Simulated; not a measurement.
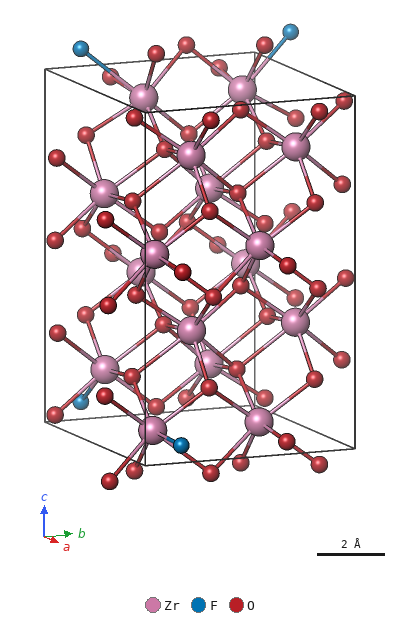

The structure as given in the input (ball-and-stick view of the cell of the calculation, seen slightly off an axis; bonded neighbours outside the cell are drawn too). An atom can appear more than once, as a periodic image.

**Single-point calculation, with input and output: Zr16O31F (part 1 of 3)**

The run: single-point calculation of Zr16O31F (defect cell, 48 atoms in the cell). Method and program: DFT PBE, scalar-relativistic, plane waves, PAW, spin-polarised.

The structure derives from a Materials Project entry.

Output:
```
Engine: dft, x86_64-unknown-linux-gnu
Pseudopotentials: kind: paw
Pseudopotential: Zr, paw, valence charge 12, recommended cutoff 420 eV (normal), Zr.paw
Pseudopotential: F, paw, valence charge 7, recommended cutoff 420 eV (normal), F.paw
Pseudopotential: O, paw, valence charge 6, recommended cutoff 420 eV (normal), O.paw
Functional definition: PBE
  parameter kappa = 0.804
  parameter beta = 0.06672455060314922
  exchange = pbe_x(kappa = kappa, mu = beta*pi^2/3)
  correlation = pbe_c(beta = beta)
Crystal: 48 atoms, lattice volume = 573.643 Å³
Basis set: ecut = 420 eV, 11187 PW (Γ), exchange–correlation on 108×96×150 points (8 copies of the dense FFT grid, shifted against one another)
Bands: 241, of which v1, the nominal top of the filled ones, is band 193 counted from 1 (192 counted from 0)
Symmetry: 1 space group operations
Space group: P1 (ITA 1), of the structure as read, at distance tolerance 8.3e-5 Å
Magnetic group: BNS 1.1 (UNI 1), of the structure as read, at distance tolerance 8.3e-5 Å
k-points: 4
Non-local potential: Zr, projectors of the file, l = 0: 3, l = 1: 2, l = 2: 2, l = 3: 2
Non-local potential: F, projectors of the file, l = 0: 2, l = 1: 2, l = 2: 1
Non-local potential: O, projectors of the file, l = 0: 2, l = 1: 2, l = 2: 1
PAW form: soft (Blöchl's): semilocal exchange-correlation on the pseudo side does not see the compensation charge
PAW one-centre angular grid: Zr, 590 points (default); XC on 64 Gauss nodes
PAW one-centre angular grid: F, 110 points (default); XC on 64 Gauss nodes
PAW one-centre angular grid: O, 110 points (default); XC on 64 Gauss nodes
Initial density: superposition of atomic densities (chi_scale 0.1, normalization cell, long waves kept (reshape's long-wave potential 0.41 eV rms))
Starting moments: Σ|m| = 1 μB on 5 of 48 sites
Initial wavefunctions: pseudopotential atomic-orbital guess
Functional: x = pbe(κ = 0.804, μ = 0.2195149727645171), c = pbe(β = 0.06672455060314922)
SCF iter   1: F=—  HF=-85432.325667 eV  |F-HF|=—  |Δ(HF+E_count)|=         —  Δρ=4.79e-2 (↑4.79e-2 ↓4.45e-2)  dr2=6.43e1  dr2_m=5.28e-2  M=0.026 μB ∫|m|=0.164 μB  β_m=0.30  ethr=3.10e-3  ⟨swp⟩=6.0  Hψ=7182  notcnv=0  defer=80
Mixer restart at iter 1: flushing history
preconditioner: auto → Resta (q_TF=auto, 2.553 Å⁻¹)  ε∞=5.8  [insulator: Δε(μ)=0.062 eV  Ē_g=11.348 eV  σ=0.050 eV  W_gap=0.59  n_scr=158 (ndim 8)  ℏωp=24.9 eV  f_vac=0.000  D(μ)=12.25/eV (n_scr^D=78)  ε∞_Penn≈5.8]
spin=Collinear: Resta preconditioning applied to the charge; magnetization (m = ρ↑ − ρ↓) channel mixes plain (no charge-response kernel on spin).
SCF iter   2: F=—  HF=-85424.492687 eV  |F-HF|=—  |Δ(HF+E_count)|=    7.83e0  Δρ=2.17e-2 (↑2.17e-2 ↓2.09e-2)  dr2=1.67e1  dr2_m=3.48e-2  M=0.077 μB ∫|m|=0.164 μB  β_m=0.40  ethr=3.10e-3  ⟨swp⟩=3.0  Hψ=3450  notcnv=0  defer=308
preconditioner: auto → Kerker (q_TF=auto, 2.553 Å⁻¹)  [metal: Δε(μ)=0.023 eV  Ē_g=11.269 eV  σ=0.050 eV  W_gap=0.25  n_scr=158 (ndim 8)  ℏωp=24.9 eV  f_vac=0.000  D(μ)=13.20/eV (n_scr^D=86)]
spin=Collinear: Kerker preconditioning applied to the charge; magnetization (m = ρ↑ − ρ↓) channel mixes plain (no charge-response kernel on spin).
SCF iter   3: F=—  HF=-85422.811976 eV  |F-HF|=—  |Δ(HF+E_count)|=    1.68e0  Δρ=1.30e-2 (↑1.27e-2 ↓1.30e-2)  dr2=5.70e0  dr2_m=8.98e-3  M=0.028 μB ∫|m|=0.097 μB  β_m=0.60  ethr=3.10e-3  ⟨swp⟩=2.2  Hψ=2356  notcnv=0  defer=306
SCF iter   4: F=—  HF=-85422.528253 eV  |F-HF|=—  |Δ(HF+E_count)|=   2.84e-1  Δρ=3.53e-3 (↑3.53e-3 ↓3.47e-3)  dr2=5.06e-1  dr2_m=2.70e-4  M=0.000 μB ∫|m|=0.015 μB  β_m=0.72  ethr=1.48e-3  ⟨swp⟩=2.8  Hψ=3340  notcnv=0  defer=306
SCF iter   5: F=—  HF=-85422.530341 eV  |F-HF|=—  |Δ(HF+E_count)|=   2.09e-3  Δρ=2.09e-3 (↑2.08e-3 ↓2.09e-3)  dr2=1.39e-1  dr2_m=1.16e-4  M=0.000 μB ∫|m|=0.010 μB  β_m=0.80  ethr=1.31e-4  ⟨swp⟩=2.2  Hψ=2992  notcnv=0  defer=306
preconditioner: auto → Resta (q_TF=auto, 2.553 Å⁻¹)  ε∞=5.8  [insulator: Δε(μ)=0.202 eV  Ē_g=11.300 eV  σ=0.050 eV  W_gap=1.00  n_scr=158 (ndim 8)  ℏωp=24.8 eV  f_vac=0.013  D(μ)=0.21/eV (n_scr^D=0)  ε∞_Penn≈5.8]
spin=Collinear: Resta preconditioning applied to the charge; magnetization (m = ρ↑ − ρ↓) channel mixes plain (no charge-response kernel on spin).
SCF iter   6: F=—  HF=-85422.566986 eV  |F-HF|=—  |Δ(HF+E_count)|=   3.66e-2  Δρ=1.06e-3 (↑1.05e-3 ↓1.06e-3)  dr2=2.67e-2  dr2_m=1.15e-5  M=0.000 μB ∫|m|=0.005 μB  β_m=0.80  ethr=3.60e-5  ⟨swp⟩=2.0  Hψ=2860  notcnv=0  defer=308
SCF iter   7: F=—  HF=-85422.572654 eV  |F-HF|=—  |Δ(HF+E_count)|=   5.67e-3  Δρ=4.69e-4 (↑4.60e-4 ↓4.69e-4)  dr2=5.82e-3  dr2_m=2.35e-6  M=0.000 μB ∫|m|=0.003 μB  β_m=0.81  ethr=6.93e-6  ⟨swp⟩=2.0  Hψ=2874  notcnv=0  defer=308
SCF iter   8: F=—  HF=-85422.573852 eV  |F-HF|=—  |Δ(HF+E_count)|=   1.20e-3  Δρ=2.68e-4 (↑2.68e-4 ↓2.67e-4)  dr2=1.38e-3  dr2_m=1.77e-7  M=0.000 μB ∫|m|=0.001 μB  β_m=0.74  ethr=1.51e-6  ⟨swp⟩=2.0  Hψ=2926  notcnv=0  defer=308
SCF iter   9: F=—  HF=-85422.573934 eV  |F-HF|=—  |Δ(HF+E_count)|=   8.16e-5  Δρ=5.20e-5 (↑5.20e-5 ↓5.11e-5)  dr2=8.28e-5  dr2_m=1.90e-8  M=0.000 μB ∫|m|=0.001 μB  β_m=0.84  ethr=3.58e-7  ⟨swp⟩=2.0  Hψ=2938  notcnv=0  defer=308
SCF iter  10: F=—  HF=-85422.573604 eV  |F-HF|=—  |Δ(HF+E_count)|=   3.29e-4  Δρ=2.69e-5 (↑2.69e-5 ↓2.69e-5)  dr2=1.91e-5  dr2_m=3.24e-9  M=0.000 μB ∫|m|=0.000 μB  β_m=0.88  ethr=2.15e-8  ⟨swp⟩=2.0  Hψ=3341  notcnv=0  defer=308
SCF iter  11: F=—  HF=-85422.573613 eV  |F-HF|=—  |Δ(HF+E_count)|=   8.97e-6  Δρ=2.03e-5 (↑2.01e-5 ↓2.03e-5)  dr2=7.88e-6  dr2_m=4.43e-10  M=0.000 μB ∫|m|=0.000 μB  β_m=0.75  ethr=4.95e-9  ⟨swp⟩=2.0  Hψ=2957  notcnv=0  defer=308
SCF iter  12: F=—  HF=-85422.573613 eV  |F-HF|=—  |Δ(HF+E_count)|=   5.09e-7  Δρ=4.89e-6 (↑4.89e-6 ↓4.82e-6)  dr2=6.31e-7  dr2_m=2.11e-10  M=0.000 μB ∫|m|=0.000 μB  β_m=0.81  ethr=2.05e-9  ⟨swp⟩=2.0  Hψ=2956  notcnv=0  defer=308
SCF iter  13: F=—  HF=-85422.573613 eV  |F-HF|=—  |Δ(HF+E_count)|=   4.22e-7  Δρ=2.11e-6 (↑2.08e-6 ↓2.11e-6)  dr2=1.31e-7  dr2_m=2.63e-11  M=0.000 μB ∫|m|=0.000 μB  β_m=0.85  ethr=1.64e-10  ⟨swp⟩=2.0  Hψ=2957  notcnv=0  defer=308
SCF iter  14: F=-85422.573613 eV  HF=-85422.573613 eV  |F-HF|=1.74e-8  |Δ(HF+E_count)|=   7.86e-8  Δρ=1.18e-6 (↑1.18e-6 ↓1.17e-6)  dr2=3.80e-8  dr2_m=1.31e-12  M=0.000 μB ∫|m|=0.000 μB  ethr=2.60e-11  ⟨swp⟩=11.8  Hψ=9708  notcnv=0
SCF 1 converged in 14 iterations: F = -85422.573613 eV  dr2 = 3.80e-8
  greatest PAW one-centre occupation: 0.995 electrons in one spin orbital (limit 2), on the Zr atom at site 15 (counted from 0), in its partial waves of l = 0
```

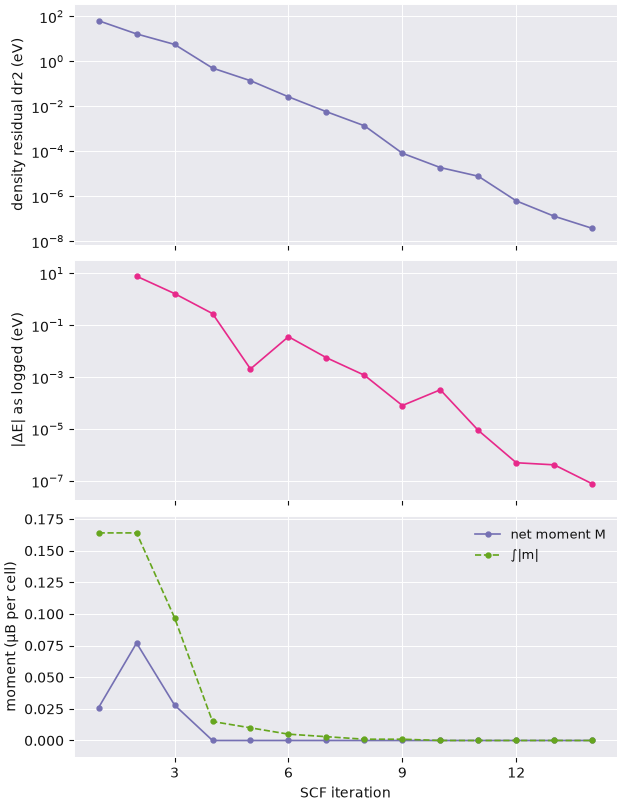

Convergence of the self-consistent field: density residual dr2, size of the energy change and magnetic moment against the SCF iteration. The residual falls at every step. The net moment stays at 0.0 μB per cell, and ∫|m| falls to zero.

```
WARN: the starting moments were not kept: the SCF closed with an absolute magnetisation of 5.9e-6 μB, where they sum to 1 μB in size (5 sites). That is at most 0.1 of that sum. Measured as dr2_m measures the in/out step, that magnetisation stands 1.1e-12 eV from none, at or under the dr2_threshold of 1.0e-7 eV: it is no larger than a step whose dr2_m would equal this threshold. The system may hold no moment; this SCF shows only that its start led to no more than that. To try another start: raise the starting moments (crystal.atoms[].spin, magnetization.per_species, magnetization.initial_magnetization, or on a non-collinear deck that types none of these the spinor_matrix: blocks that start its atoms; where the total moment is fixed, keep their sum and leave initial_magnetization as it is; typed ones take the place of any that the run laid by itself, positive ones on a crystal's lanthanoids without a Hubbard term where scf.initial_density.shell_occupations: [] is typed) or, if the notice of its spin-set hold's release reads "site moments contracting" or "site moments show no strong build", lengthen the hold (scf.mixing.spin_hold: { on: { confirm: 4 } }). Each may lead to a state that holds a moment. A second SCF, from the converged charge density, with the starting moments and any scf.initial_density.shell_occupations laid on it anew, would have followed, and was not run: the deck does not ask for one (magnetization.retry_lost_moments is false, the default). To let it run, set magnetization.retry_lost_moments: true and run the deck again, where that key's refused combinations let it; where memory then withholds it, that run's warning says so.
SCF converged after 14 iterations
Magnetization: 0.0000 μB (192.5000 up, 192.5000 down)
Absolute magnetization: 0.0000 μB (∫|ρ↑−ρ↓|, with the PAW one-centre terms)
Spin contamination: 0.0000 ħ² per cell (⟨S²⟩ above its minimum at these occupations)
Per-site moments (μB) at R_I (Å): [(-3.1578962397961346e-7, 0.8405679910852353), (-3.121203346286668e-8, 0.8546714089752133), (-1.577789626239082e-7, 0.8492872147644261), (-2.2623398579191942e-8, 0.8564118681012084), (-2.4621228845731517e-8, 0.846397003820116), (-5.2210302998847496e-8, 0.8600010194686324), (2.8140866578482763e-8, 0.848857458711274), (-1.562395625890531e-8, 0.8684023719773075), (-5.305634247420754e-8, 0.8500195863249388), (-1.7815026160008907e-8, 0.8524828652620094), (-5.383947142117071e-8, 0.849884726948577), (-1.8539501823301945e-8, 0.8524827350849692), (-3.826583697402269e-8, 0.85236118410897), (3.21477810274965e-7, 0.8621633184203317), (-3.929951267841058e-8, 0.8524261855359494), (3.155778551004242e-7, 0.8621474276374388), (6.978699555705312e-9, 0.9019085013026337), (3.0942914533265004e-8, 0.88737152273811), (3.389159336236569e-8, 0.8774252442436383), (4.071825002779296e-8, 0.8873999274149046), (-2.4787123996886716e-8, 0.8610886358701944), (1.6164155990437946e-8, 0.85236118410897), (-2.298750289553166e-8, 0.8612914921312589), (1.673028509728345e-8, 0.8524261855359494), (2.9232593289723497e-8, 0.8500195863249388), (2.1511650092803168e-8, 0.8524828652620094), (3.0473043031978605e-8, 0.849884726948577), (1.913596482803382e-8, 0.8524827350849692), (2.3878733446993748e-8, 0.8565492009325082), (2.7837183262293984e-8, 0.8884109057751984), (3.318787419408229e-8, 0.8839939320089256), (3.5153052640364406e-8, 0.8834513716021318), (2.409683598857783e-8, 0.883984610289473), (1.505930235557151e-8, 0.8825580569315677), (2.5526650516257223e-8, 0.884044268078615), (1.5470308496603192e-8, 0.8825553765721197), (-1.3359058257349766e-8, 0.846397003820116), (-1.2734594500336065e-7, 0.8600010194686324), (2.122666706284728e-8, 0.848857458711274), (-3.130311878203898e-8, 0.8639831980173062), (1.1108097466763308e-8, 0.8546714089752133), (-1.598355781970304e-10, 0.8405679910852353), (3.5053483520594405e-8, 0.8564118681012084), (-6.2984595672656355e-9, 0.8492872147644261), (3.595079118607549e-8, 0.887388729286779), (4.7128344315437525e-8, 0.8880170821039984), (3.624901809196346e-8, 0.8873811060208325), (4.436907637430005e-8, 0.8881271100905357)]
Free energy (F): -85422.573613 eV
Harris-Foulkes:  -85422.573613 eV  (|F-HF|=1.74e-8)
Internal energy: -85422.573161 eV  (E = F + TS)
E sigma→0 (E₀):  -85422.573387 eV
Entropy (-TS):   -0.000453 eV (-0.009 meV/atom)
Fermi energy:    14.097998 eV
--- Per-component energies (eV) ---
  E_band       = -1580.176981
  E_kinetic    = 11035.625985
  E_local      = -21346.473857  (includes V_loc(G=0)·N_el)
  E_nonlocal   = 2772.834486
  E_hartree    = 7259.815811
  E_xc         = -4994.305203
  E_vxc        = -6128.835122  (∫ρ·V_xc dr)
  E_paw        = -52346.815696  (= ΣΔE_a)
  E_vpaw       = -2433.043051  (= ΣTr[D̂ρ^β])
  E_aug_tail   = 0.079506  (compensation charges beyond the density's cutoff)
  E_ewald      = -27803.334193
  E_smearing   = -0.000453  (= −TS)
  E_closure    = -0.000000  (closes the sum)
  Σ components = -85422.573613   (vs F -85422.573613, Δ=0.00e0)
--- Forces (eV/Å), atoms counted from 1 ---
  atom   1  Zr    -0.00684134    -0.00308040    -0.03054362
  atom   2  Zr    -0.00258908     0.00181322     0.03401218
  atom   3  Zr     0.00225990    -0.00108349    -0.03117963
  atom   4  Zr    -0.00087678    -0.00165403     0.03277911
  atom   5  Zr     0.00801365     0.00857560    -0.02383180
  atom   6  Zr     0.00829479    -0.00031205     0.02085986
  atom   7  Zr     0.00221499    -0.00894473    -0.03126169
  atom   8  Zr    -0.00202577     0.00081801     0.02264269
  atom   9  Zr     0.01288067     0.00739024     0.00978480
  atom  10  Zr     0.00489791    -0.00304187    -0.00099128
  atom  11  Zr     0.01589822    -0.00800448     0.00943538
  atom  12  Zr     0.00688166     0.00199097    -0.00091829
  atom  13  Zr    -0.01129453     0.01441156     0.03220026
  atom  14  Zr    -0.00461719     0.00833729    -0.02180130
  atom  15  Zr    -0.01325545    -0.01564251     0.03582267
  atom  16  Zr    -0.00051939    -0.00959888    -0.01692235
  atom  17  F      0.02245441     0.00239592     0.00509879
  atom  18  O      0.01324621    -0.00210523    -0.01371761
  atom  19  O     -0.00962614     0.00160505     0.01777702
  atom  20  O      0.00718452     0.00171525    -0.01099610
  atom  21  O      0.00615432    -0.01031792     0.01762951
  atom  22  O     -0.00191897    -0.00436902    -0.01752366
  atom  23  O      0.00247147     0.01130150     0.03552882
  atom  24  O     -0.00166417     0.00478565    -0.02554457
  atom  25  O     -0.01555453    -0.00850356     0.00488111
  atom  26  O      0.00206667     0.00208935    -0.01109747
  atom  27  O     -0.00910395     0.01664809     0.01149162
  atom  28  O      0.00199733    -0.00417719    -0.01437961
  atom  29  O     -0.00960887    -0.00107156     0.00265314
  atom  30  O     -0.01196832     0.00073010    -0.00335226
  atom  31  O     -0.00828512     0.00189214     0.01223039
  atom  32  O     -0.00695019    -0.00155314    -0.00460921
  atom  33  O     -0.01057103    -0.00609796     0.00443861
  atom  34  O     -0.00347622     0.00031628    -0.01117774
  atom  35  O     -0.01532301     0.00943463     0.00333465
  atom  36  O     -0.00077696     0.00230402    -0.01385281
  atom  37  O      0.01356460    -0.01158906    -0.00255945
  atom  38  O      0.00210952     0.00797899    -0.00130590
  atom  39  O      0.01180011     0.01176064    -0.01003425
  atom  40  O     -0.00034782    -0.01196112    -0.00015449
  atom  41  O     -0.00735780    -0.00537869    -0.01699743
  atom  42  O     -0.00208790     0.00470925     0.02499423
  atom  43  O     -0.01035202     0.00648181    -0.01374495
  atom  44  O      0.01151498    -0.00460988     0.00377592
  atom  45  O      0.00211800    -0.00418365    -0.01624562
  atom  46  O      0.00660552    -0.00232907     0.01186027
  atom  47  O      0.00275784     0.00399362    -0.01802913
  atom  48  O     -0.00031673    -0.00387007     0.00946019
  max |Σ_I F_I| component: 8.10e-5 eV/Å
--- Band table (eV; the first three rows and the last of 8) ---
  k-point 0 ↑: bands = ["-37.3790", "-37.3454", "-37.3089", "-37.2924", "-37.2808", "-37.2690", "-37.2634", "-37.2597", "-37.2492", "-37.2412", "-37.2239", "-37.2107", "-37.1844", "-37.1805", "-37.0746", "-37.0442", "-16.1091", "-15.9920", "-15.9786", "-15.9474", "-15.9278", "-15.8982", "-15.8763", "-15.8757", "-15.8491", "-15.8283", "-15.7783", "-15.7738", "-15.7100", "-15.6311", "-15.6025", "-15.5637", "-15.5257", "-15.4984", "-15.4876", "-15.4676", "-15.4529", "-15.4317", "-15.4142", "-15.3844",
      "-15.3805", "-15.3618", "-15.3421", "-15.3279", "-15.3265", "-15.3205", "-15.3066", "-15.2748", "-15.2616", "-15.2610", "-15.2576", "-15.2410", "-15.2397", "-15.2132", "-15.2040", "-15.1915", "-15.1831", "-15.1668", "-15.1578", "-15.1508", "-15.1420", "-15.1183", "-15.1146", "-14.9902", "-12.6782", "-7.3290", "-6.7097", "-6.6865", "-6.6149", "-6.5856", "-6.5103", "-6.4060", "-6.4050", "-6.3463", "-6.2932", "-6.2324", "-6.0601", "-6.0437", "-5.9473", "-5.9158",
      "-5.9094", "-5.8164", "-5.8075", "-5.7465", "-5.7207", "-5.7081", "-5.5996", "-5.5653", "-5.5623", "-5.5356", "-5.5331", "-5.4487", "-5.4031", "-5.3881", "-5.3753", "-5.3378", "4.3322", "4.6767", "4.8097", "5.1521", "5.3641", "5.4790", "5.5928", "5.7517", "5.7749", "5.7896", "5.8799", "5.9392", "5.9654", "6.0551", "6.1265", "6.1894", "6.2522", "6.3288", "6.3654", "6.4380", "6.4902", "6.4928", "6.5174", "6.5921",
      "6.6386", "6.6616", "6.6651", "6.7280", "6.7767", "6.7791", "6.8160", "6.8706", "6.9055", "6.9608", "7.0117", "7.0918", "7.1576", "7.2427", "7.4662", "7.4733", "7.5292", "7.6038", "7.6057", "7.6531", "7.6896", "7.7168", "7.7171", "7.7975", "7.8139", "7.9022", "7.9928", "8.0080", "8.0830", "8.0883", "8.1355", "8.1515", "8.1908", "8.2446", "8.3185", "8.3650", "8.3925", "8.4312", "8.4626", "8.5505",
      "8.5727", "8.6024", "8.7381", "8.7705", "8.8105", "8.8443", "8.9422", "8.9570", "9.0086", "9.0179", "9.0854", "9.0917", "9.1570", "9.1589", "9.1991", "9.2727", "9.3271", "9.3485", "9.4014", "9.4339", "9.4556", "9.4597", "9.5112", "9.5445", "9.5681", "9.5820", "9.6014", "9.6544", "9.6739", "9.7012", "9.8864", "9.9250", "14.2207", "14.2277", "14.3830", "14.4751", "14.5497", "14.5798", "14.6362", "14.6444",
      "14.7637", "14.8264", "14.9161", "14.9361", "14.9375", "14.9714", "14.9821", "15.0307", "15.0711", "15.0966", "15.1785", "15.2196", "15.4023", "15.4501", "15.5226", "15.5448", "15.5630", "15.5661", "15.6191", "15.6731", "15.6781", "15.7578", "15.9445", "15.9501", "16.1193", "16.1408", "16.2661", "16.3655", "16.5213", "16.5787", "16.6050", "16.6462", "16.6882", "16.7694", "16.8441", "16.8561", "16.9456", "16.9524", "17.0152", "17.0160",
      "17.0999"]
```

Time and hardware: the run behind this (48 atoms in its input) took 95 s of wall time on 4 threads of Intel Xeon 6975P-C (Granite Rapids), with a peak memory of 3.1 GiB. Command: `dft run input.yaml --threads 4 --pin off --max-ram 10240MiB --backend cpu --events-out ev --progress --plain --runs-dir out`. The host was shared with other jobs. The program was a development build.
